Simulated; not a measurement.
**Bi₂Te₂Se: density, localisation and related maps**

Input file:

```
crystal:
  lattice:
    - [2.1609687617, 1.2476358963, 10.5855712543]
    - [-2.1609687617, 1.2476358963, 10.5855712543]
    - [0.0, -2.4952717926, 10.5855712543]
  atoms:
    - { symbol: Bi, position: [0.60827876, 0.60827876, 0.60827876] }
    - { symbol: Bi, position: [0.39172124, 0.39172124, 0.39172124] }
    - { symbol: Te, position: [0.21959513, 0.21959513, 0.21959513] }
    - { symbol: Te, position: [0.78040487, 0.78040487, 0.78040487] }
    - { symbol: Se, position: [0.0, 0.0, 0.0] }
basis:
  ecutwfc: 420
kpoints:
  mp_grid: { grid: [12, 12, 12] }
hamiltonian:
  xc: lda
scf:
  occupations: { method: gaussian, width: 0.02 }
output:
  forces: true
  stress: true
  eigenvalues: true
  write_density: true
  write_potential: true
  elf: true
  volumetric_format: npy
relax:
  adjacent_minimum: "off"
  f_tol: 0.005
  max_steps: 80
  cell: { stress_tol: 0.05 }
```

Command:

```sh
dft run input.yaml --threads 2 --pin off --max-ram 6144MiB --backend cpu --events-out ev --progress --plain --runs-dir out
```

Below, planes, directions and counts refer to the conventional cell (a = 4.26 Å, b = 4.26 Å, c = 29.38 Å, α = 90.00°, β = 90.00°, γ = 120.00°).

The fields are those of the run's last geometry, not of the input's.

Space group R-3m; a structure from a database of computed crystals, not necessarily the ambient phase.

Computed with DFT LDA, scalar-relativistic, plane waves, PAW.

Core electrons are frozen (PAW), and the valence fields are smoothed inside the atomic spheres.

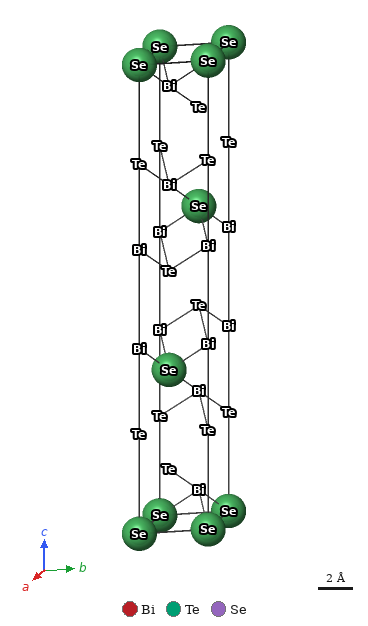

Figure 1. Isosurface of the ELF at 0.75 (green), seen slightly off an axis. Only the valence region is drawn (cores and ρ < 0.01 e/Å³ removed). Sticks mark near contacts.

Identify the bonds, lone pairs and shells in this picture.

Answer. The ELF exceeds this value in three regions wrapped around Se (the valence shell of each), counted in one cell of 15 atoms. Regions shared between cells count once. Profiles from the grid: Bi–Te (3.02 Å): the ELF peaks at about 0.65 in the valence shell of Te, 1.3 Å from its nucleus, and drops to about 0.35 between the two atoms. Bi–Se (3.05 Å): the ELF is about 0.30 at the midpoint.

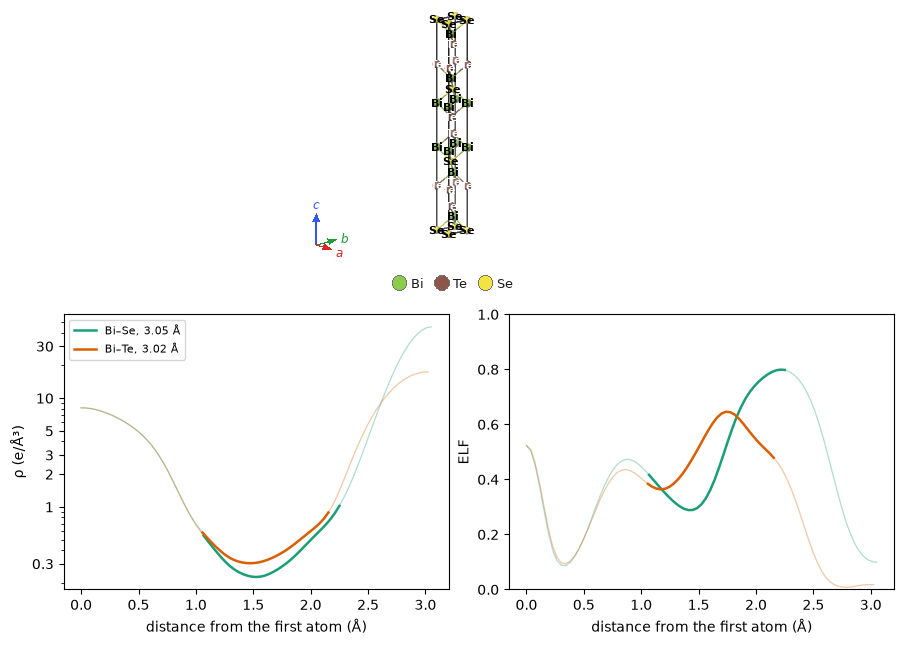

Figure 2. Valence charge density (pseudo) and electron localisation function along straight lines between neighbouring atoms. Thin, pale parts lie inside the atomic spheres. The structure is drawn too.

What can be read from the curves?

Answer. Bi–Se (3.05 Å): the density is about 0.23 e/Å³ at the midpoint; the ELF is about 0.30 at the midpoint.
Bi–Te (3.02 Å): ρ is about 0.31 e/Å³ halfway; the ELF peaks at about 0.65 in the valence shell of Te, 1.3 Å from its nucleus, and drops to about 0.35 between the two atoms.

The LDA cell relaxation behind this (5 atoms in its input) took 5 min of wall time on 2 threads of AMD EPYC 7R32 (Zen 2), with a peak memory of 1.3 GiB. The host was shared with other jobs. The program was a development build.
